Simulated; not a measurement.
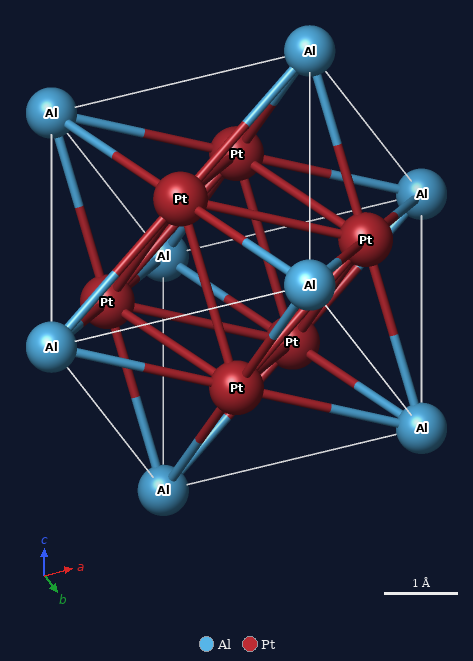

Phonons of crystalline AlPt3, space group Pm-3m (No. 221), at the zone centre. Style: ball-and-stick. Shown: the cell of the calculation, from a free direction.

These are results of DFT PBEsol, scalar-relativistic, plane waves, PAW, not measurements. Set-up: plane-wave cutoff 420 eV; k-point mesh 12 × 12 × 12; occupations fermi dirac; smearing width 0.15 eV; no spin polarisation.

The frequencies depend somewhat on the k-mesh and the smearing.

Which optical modes does it have, at what frequencies, and is it stable there?

The calculation's cell holds 4 atoms, so there are 9 optical modes, in 3 levels. The optical modes span T₂u + 2T₁u. No level is unstable.

| level | symmetry | frequency (cm⁻¹) | activity |
| --- | --- | --- | --- |
| 1 | T₂u | 103 | silent |
| 2 | T₁u | 170 | infrared-active |
| 3 | T₁u | 221 | infrared-active |

In this calculation the crystal has no gap, so free carriers would screen its infrared response.

The displacement patterns (one member of each degenerate set):

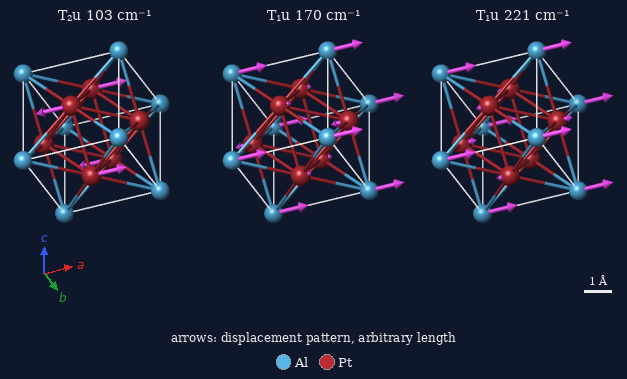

The PBEsol phonon run behind this needed 5.9 min of wall time on one thread (processor not recorded). The program was a development build.
